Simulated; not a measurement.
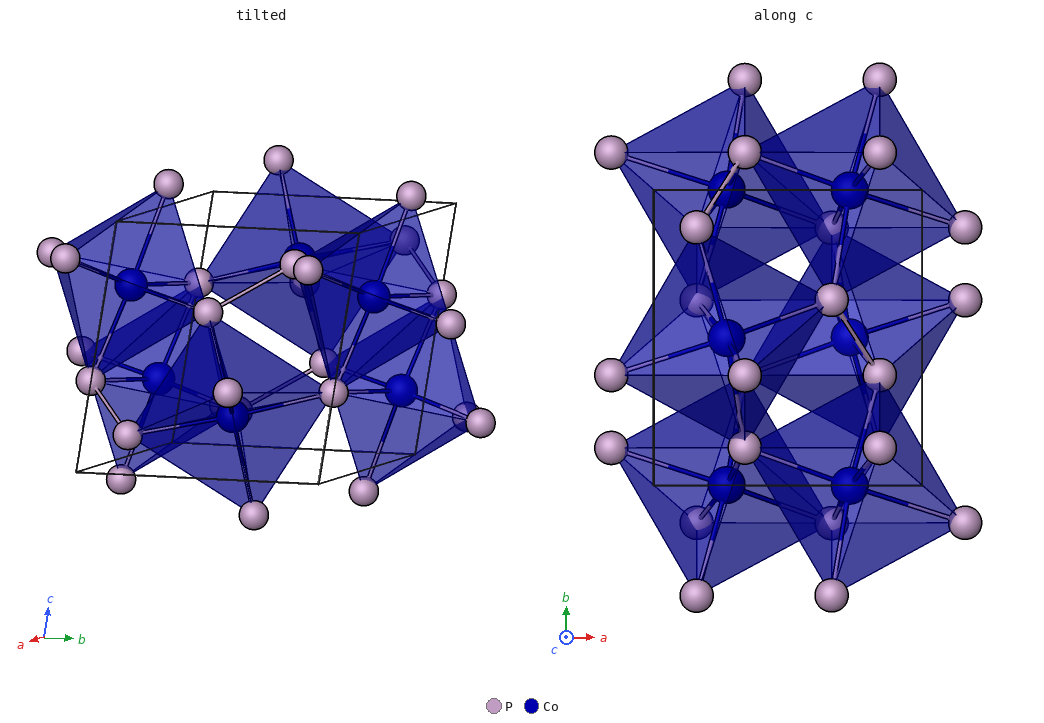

The figure gives a polyhedral picture of the atoms, viewed slightly off an axis and along the c axis. The edges of the conventional unit cell are marked. Some atoms of the next cells are drawn as well. Cell: a = 5.49 Å, b = 5.48 Å, c = 5.55 Å, α = 90.00°, β = 114.71°, γ = 90.00°.

The geometry is that of a structure as deposited in the Crystallography Open Database, scaled to 96.6 % of the listed volume, without relaxation. A calculation with the program used it as input.

**Characterise what is shown.**

The structure is one of CoP2. The lattice is primitive monoclinic and the space group P2_1/c (No. 14). The cell has 12 atoms, namely 4 Co, 8 P. The polyhedra are CoP6 octahedra; they share corners and edges. Each P atom is coordinated by three Co and one P (about 2.2 to 2.3 Å to Co, 2.2 Å to P). Co is linked to six P in a distorted octahedral arrangement at about 2.2 to 2.3 Å. Some metal-metal contacts may not be counted. The bonds build a three-dimensional framework.

Results below were computed with DFT, PAW plane waves, r2SCAN; the settings were a kinetic-energy cutoff of 500 eV, a 5×5×5 sampling of the Brillouin zone, cold smearing of 0.013 eV, no spin polarisation (a spin-restricted run, not always the ground state).

**Is the electronic structure metallic or gapped?**

A semiconductor at this level, with a gap of 0.60 eV on the k-mesh.

**List the Bader charges.**

Co +0.18 e; P -0.09 e.

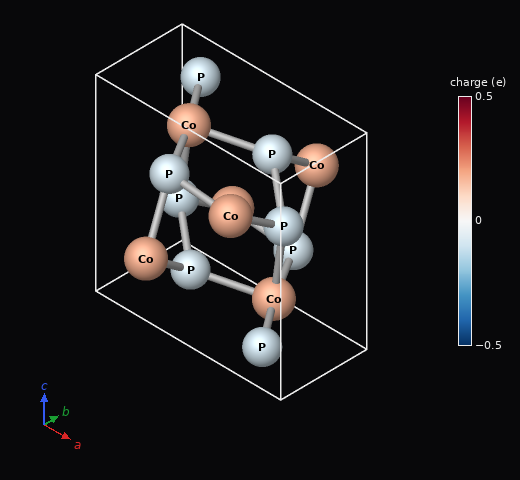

The atoms coloured by those charges. The run's cell of 12 atoms is drawn.

**Is the structure in equilibrium?**

No. The largest force is 0.27 eV/Å, on P. The pressure is 4.2 GPa, so the cell would expand.

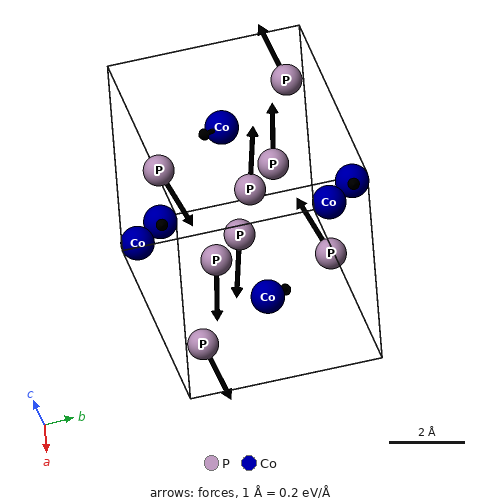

The forces as arrows. The run's cell of 12 atoms is drawn.

The run behind this (12 atoms in its input) took 3.3 min of wall time on one thread of Intel Xeon Platinum 8488C (Sapphire Rapids), with a peak memory of 1.1 GiB. Launch command: `dft run input.yaml --threads 1 --pin off --max-ram 2560MiB --backend cpu --events-out ev --progress --plain --runs-dir out`. The host was shared, so the time is rough. The program was a development build.
